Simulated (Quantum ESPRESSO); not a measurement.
# Ti2Pd (I4/mmm) in Quantum ESPRESSO: convergence with k mesh

Aim: find how far k mesh must go before the results for Ti2Pd settle, at PBE. This setting moves, with any that are tied to it; all else stays.

Program: Quantum ESPRESSO 7.5. These are calculated values, not measurements. Logs are shortened: lines on timing, memory, paths and dates and some standing lists are left out, and cuts for length are marked.

**1. The structure**

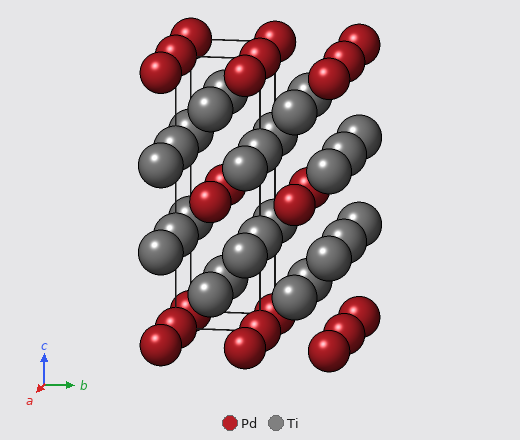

The structure, seen slightly off an axis (palladium red, titanium grey).

**2. With k mesh 2 × 2 × 2**

File pw.in:

```
&CONTROL
  calculation = 'scf'
  prefix = 'pwscf'
  outdir = './tmp'
  pseudo_dir = './pseudo'
  tprnfor = .true.
  tstress = .true.
  disk_io = 'nowf'
/
&SYSTEM
  ibrav = 0
  nat = 3
  ntyp = 2
  ecutwfc = 45
  ecutrho = 360
  nbnd = 28
  occupations = 'smearing'
  smearing = 'fd'
  degauss = 0.00734986
/
&ELECTRONS
  conv_thr = 6d-10
  electron_maxstep = 120
  mixing_beta = 0.5
/
ATOMIC_SPECIES
Pd   106.4200 pd_pbe_v1.4.uspp.F.UPF
Ti    47.8670 ti_pbe_v1.4.uspp.F.UPF
CELL_PARAMETERS angstrom
  -1.5450000000    1.5450000000    5.0270000000
   1.5450000000   -1.5450000000    5.0270000000
   1.5450000000    1.5450000000   -5.0270000000
ATOMIC_POSITIONS crystal
Pd     0.0000000000    0.0000000000    0.0000000000
Ti     0.6600000000    0.6600000000    0.0000000000
Ti     0.3400000000    0.3400000000    0.0000000000
K_POINTS automatic
2 2 2 0 0 0
```

Potentials or basis: GBRV 1.5 PBE.

On the command line:

```bash
$ OMP_NUM_THREADS=1 pw.x -in pw.in > pw.out
```

pw.out:

```text
This program is part of the open-source Quantum ESPRESSO suite
     for quantum simulation of materials; please cite
[... 9 lines left out ...]
     --------------------
     sticks:   dense  smooth     PW     G-vecs:    dense   smooth      PW
     Sum        2245    1125    419                37353    13257    3113

     Using Slab Decomposition

     bravais-lattice index     =            0
     lattice parameter (alat)  =      10.3582  a.u.
     unit-cell volume          =     323.9086 (a.u.)^3
     number of atoms/cell      =            3
     number of atomic types    =            2
     number of electrons       =        40.00
     number of Kohn-Sham states=           28
     kinetic-energy cutoff     =      45.0000  Ry
     charge density cutoff     =     360.0000  Ry
     scf convergence threshold =      6.0E-10
     mixing beta               =       0.5000
     number of iterations used =            8  plain     mixing
     Exchange-correlation=  SLA  PW   PBX  PBC
                           (   1   4   3   4   0   0   0)

     celldm(1)=  10.358178  celldm(2)=   0.000000  celldm(3)=   0.000000
     celldm(4)=   0.000000  celldm(5)=   0.000000  celldm(6)=   0.000000

     crystal axes: (cart. coord. in units of alat)
               a(1) = (  -0.281867   0.281867   0.917116 )
               a(2) = (   0.281867  -0.281867   0.917116 )
               a(3) = (   0.281867   0.281867  -0.917116 )

     reciprocal axes: (cart. coord. in units 2 pi/alat)
               b(1) = (  0.000000  1.773887  0.545187 )
               b(2) = (  1.773887  0.000000  0.545187 )
               b(3) = (  1.773887  1.773887  0.000000 )

     PseudoPot. # 1 for Pd read from file:
     pd_pbe_v1.4.uspp.F.UPF
     Pseudo is Ultrasoft + core correction, Zval = 16.0
     Generated by new atomic code, or converted to UPF format
     Using radial grid of  887 points,  6 beta functions with:
                l(1) =   0
                l(2) =   0
                l(3) =   1
                l(4) =   1
                l(5) =   2
                l(6) =   2
[... 53 lines left out ...]
     Davidson diagonalization with overlap
     ethr =  1.00E-02,  avg # of iterations =  2.5

     negative rho (up, down):  7.431E-02 0.000E+00
[... 184 lines left out ...]
     iteration # 22     ecut=    45.00 Ry     beta= 0.50
     Davidson diagonalization with overlap
     ethr =  6.46E-11,  avg # of iterations =  1.8

     negative rho (up, down):  8.066E-02 0.000E+00

     End of self-consistent calculation

          k = 0.0000 0.0000 0.0000 (  1633 PWs)   bands (ev):

   -41.0658 -40.9535 -34.4561 -34.2377 -34.2377 -17.4354 -17.2811 -17.2811
   -17.0941 -17.0941 -17.0617   8.9525  11.4785  11.5774  13.2034  13.2051
    13.2051  13.7354  14.3095  16.9210  17.0033  17.0679  17.0679  17.8028
    17.8028  17.8997  18.2930  19.9182

          k =-0.8869-0.8869 0.0000 (  1664 PWs)   bands (ev):

   -40.9718 -40.9659 -34.4474 -34.2948 -34.2947 -17.5140 -17.5139 -17.2433
   -17.2254 -17.2249 -17.1742  11.2617  11.9837  12.0472  12.0868  13.9192
    14.3673  14.7760  15.0295  15.3862  15.5149  17.0842  18.0409  18.6972
    18.8669  18.8907  19.1238  22.2337

          k =-0.8869-0.0000-0.2726 (  1652 PWs)   bands (ev):

   -40.9933 -40.9858 -34.4540 -34.2978 -34.2321 -17.5020 -17.4970 -17.1740
   -17.1670 -17.1404 -17.0994  11.3339  11.4949  12.6310  12.7469  12.9420
    12.9794  15.1114  15.3877  15.8326  16.2986  16.4026  16.8961  17.0590
    17.2270  18.4919  19.0333  19.0777

          k =-1.7739-1.7739-0.5452 (  1688 PWs)   bands (ev):

   -41.0617 -40.9579 -34.4557 -34.2377 -34.2377 -17.3608 -17.2831 -17.2831
   -17.1405 -17.0917 -17.0917  10.2722  10.9514  11.3961  11.4845  13.1603
    13.1603  13.7691  15.1647  16.2562  16.4686  16.4686  16.4829  17.5788
    18.4501  18.8866  19.0024  19.0024

     the Fermi energy is    16.0333 ev

!    total energy              =    -437.23198171 Ry
     estimated scf accuracy    <          5.8E-10 Ry
     smearing contrib. (-TS)   =      -0.00653463 Ry
     internal energy E=F+TS    =    -437.22544707 Ry

     The total energy is F=E-TS. E is the sum of the following terms:
     one-electron contribution =    -133.49168119 Ry
     hartree contribution      =      88.72907390 Ry
     xc contribution           =     -67.56783716 Ry
     ewald contribution        =    -324.89500262 Ry

     convergence has been achieved in  22 iterations

     negative rho (up, down):  8.066E-02 0.000E+00

     Forces acting on atoms (cartesian axes, Ry/au):

     atom    1 type  1   force =     0.00000000    0.00000000    0.00000000
     atom    2 type  2   force =    -0.00000000    0.00000000    0.00495587
     atom    3 type  2   force =     0.00000000    0.00000000   -0.00495587

     Total force =     0.007009     Total SCF correction =     0.000013

     Computing stress (Cartesian axis) and pressure

     negative rho (up, down):  8.066E-02 0.000E+00
          total   stress  (Ry/bohr**3)                   (kbar)     P=       47.35
   0.00076175   0.00000000  -0.00000000          112.06        0.00       -0.00
   0.00000000   0.00076175   0.00000000            0.00      112.06        0.00
   0.00000000  -0.00000000  -0.00055794            0.00       -0.00      -82.08

=------------------------------------------------------------------------------=
   JOB DONE.
=------------------------------------------------------------------------------=
```

Wall time 27 s (1 thread of Arm Neoverse V2, shared host); peak memory 0.17 GiB.

What came out:

* Free energy: -5948.8442 eV
* Pressure: 4.7 GPa
* Largest force: 0.127 eV/Å
* Band gap on the k mesh: none (metal or under the smearing width)

**3. With k mesh 3 × 3 × 3**

Changes to pw.in since step 2:

```diff
@@ -37,2 +37,2 @@
 K_POINTS automatic
-2 2 2 0 0 0
+3 3 3 0 0 0
```

Potentials or basis: GBRV 1.5 PBE.

On the command line:

```bash
$ OMP_NUM_THREADS=1 pw.x -in pw.in > pw.out
```

Wall time 26 s (1 thread of Arm Neoverse V2, shared host); peak memory 0.17 GiB.

Results:

* Free energy: -5949.9143 eV
* Pressure: 2.4 GPa
* Largest force: 1.186 eV/Å
* Band gap on the k mesh: none (metal or under the smearing width)

**4. With k mesh 4 × 4 × 4**

Changes to pw.in since step 3:

```diff
@@ -37,2 +37,2 @@
 K_POINTS automatic
-3 3 3 0 0 0
+4 4 4 0 0 0
```

On the command line:

```bash
$ OMP_NUM_THREADS=1 pw.x -in pw.in > pw.out
```

Run time: 47 s. Hardware: 1 thread of Arm Neoverse V2, shared host; peak memory 0.17 GiB.

Results:

```
Free energy            : -5949.8370 eV
Pressure               : 2.7 GPa
Largest force          : 0.404 eV/Å
Band gap on the k mesh : none (metal or under the smearing width)
```

**5. With k mesh 6 × 6 × 6**

Changes to pw.in since step 4:

```diff
@@ -37,2 +37,2 @@
 K_POINTS automatic
-4 4 4 0 0 0
+6 6 6 0 0 0
```

On the command line:

```bash
$ OMP_NUM_THREADS=1 pw.x -in pw.in > pw.out
```

Wall time 86 s (1 thread of Arm Neoverse V2, shared host); peak memory 0.19 GiB.

What came out:

- Free energy: -5949.8204 eV
- Pressure: 2.6 GPa
- Largest force: 0.690 eV/Å
- Band gap on the k mesh: none (metal or under the smearing width)

**6. With k mesh 8 × 8 × 8**

Changes to pw.in since step 5:

```diff
@@ -37,2 +37,2 @@
 K_POINTS automatic
-6 6 6 0 0 0
+8 8 8 0 0 0
```

Potentials or basis: GBRV 1.5 PBE.

On the command line:

```bash
$ OMP_NUM_THREADS=1 pw.x -in pw.in > pw.out
```

Wall time 2.6 min (1 thread of Arm Neoverse V2, shared host); peak memory 0.21 GiB.

Results (log left out):

- Free energy: -5949.8161 eV
- Pressure: 2.6 GPa
- Largest force: 0.750 eV/Å
- Band gap on the k mesh: none (metal or under the smearing width)

**7. With k mesh 9 × 9 × 9**

Changes to pw.in since step 6:

```diff
@@ -37,2 +37,2 @@
 K_POINTS automatic
-8 8 8 0 0 0
+9 9 9 0 0 0
```

On the command line:

```bash
$ OMP_NUM_THREADS=1 pw.x -in pw.in > pw.out
```

Run time: 3.1 min. Hardware: 1 thread of Arm Neoverse V2, shared host; peak memory 0.22 GiB.

The run converged. Its results:

- Free energy: -5949.8152 eV
- Pressure: 2.6 GPa
- Largest force: 0.747 eV/Å
- Band gap on the k mesh: none (metal or under the smearing width)

**8. With k mesh 10 × 10 × 10**

Changes to pw.in since step 7:

```diff
@@ -37,2 +37,2 @@
 K_POINTS automatic
-9 9 9 0 0 0
+10 10 10 0 0 0
```

On the command line:

```bash
$ OMP_NUM_THREADS=1 pw.x -in pw.in > pw.out
```

Wall time 4.2 min (1 thread of Arm Neoverse V2, shared host); peak memory 0.24 GiB.

The run converged. Its results:

| Item | Value |
| --- | --- |
| Free energy | -5949.8153 eV |
| Pressure | 2.6 GPa |
| Largest force | 0.748 eV/Å |
| Band gap on the k mesh | none (metal or under the smearing width) |

**9. With k mesh 12 × 12 × 12**

Changes to pw.in since step 8:

```diff
@@ -37,2 +37,2 @@
 K_POINTS automatic
-10 10 10 0 0 0
+12 12 12 0 0 0
```

Potentials or basis: GBRV 1.5 PBE.

On the command line:

```bash
$ OMP_NUM_THREADS=1 pw.x -in pw.in > pw.out
```

Wall time 6.9 min (1 thread of Arm Neoverse V2, shared host); peak memory 0.28 GiB.

It converged, with:

| Property | Result |
| --- | --- |
| Free energy | -5949.8150 eV |
| Pressure | 2.6 GPa |
| Largest force | 0.746 eV/Å |
| Band gap on the k mesh | none (metal or under the smearing width) |

**10. With k mesh 14 × 14 × 14**

Changes to pw.in since step 9:

```diff
@@ -37,2 +37,2 @@
 K_POINTS automatic
-12 12 12 0 0 0
+14 14 14 0 0 0
```

On the command line:

```bash
$ OMP_NUM_THREADS=1 pw.x -in pw.in > pw.out
```

It took 10 min on 1 thread of Arm Neoverse V2, shared host; peak memory 0.34 GiB.

It converged, with:

| Item | Value |
| --- | --- |
| Free energy | -5949.8151 eV |
| Pressure | 2.6 GPa |
| Largest force | 0.745 eV/Å |
| Band gap on the k mesh | none (metal or under the smearing width) |

**11. The series at a glance**

```csv
k mesh,"energy less the tightest run, at zero smearing (meV/atom)",pressure (GPa),largest force (eV/Å),SCF cycles,CPU time (s),peak memory (GiB)
2 × 2 × 2,326.27,4.73,0.127,22,27,0.17
3 × 3 × 3,-32.01,2.37,1.186,17,26,0.17
4 × 4 × 4,-8.84,2.70,0.404,17,47,0.17
6 × 6 × 6,-1.04,2.65,0.690,15,86,0.19
8 × 8 × 8,-0.28,2.63,0.750,15,160,0.21
9 × 9 × 9,-0.27,2.60,0.747,15,190,0.22
10 × 10 × 10,-0.11,2.62,0.748,15,250,0.24
12 × 12 × 12,0.08,2.61,0.746,15,420,0.28
14 × 14 × 14,0.00,2.61,0.745,15,600,0.34
```

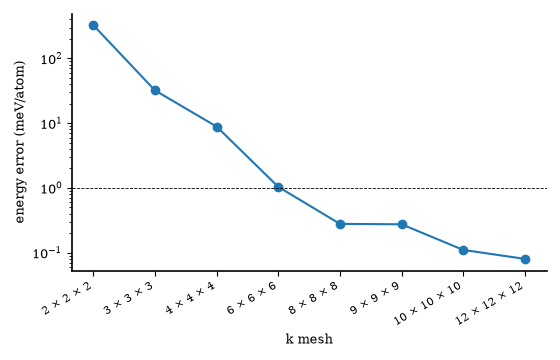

Size of the energy error against the tightest run, which is left out; errors under 0.01 meV/atom are drawn at 0.01, and the dashed line marks 1 meV/atom.

Against the tightest run, the energy stays within 1 meV/atom from 8 × 8 × 8 on; the pressure stays within 0.1 GPa from 4 × 4 × 4 on; the largest force stays within 0.005 eV/Å from 9 × 9 × 9 on. Meshes of other sizes hit other points, so gaps and Fermi surfaces needn't settle smoothly. The tightest run that finished is the yardstick and may itself not be fully converged.
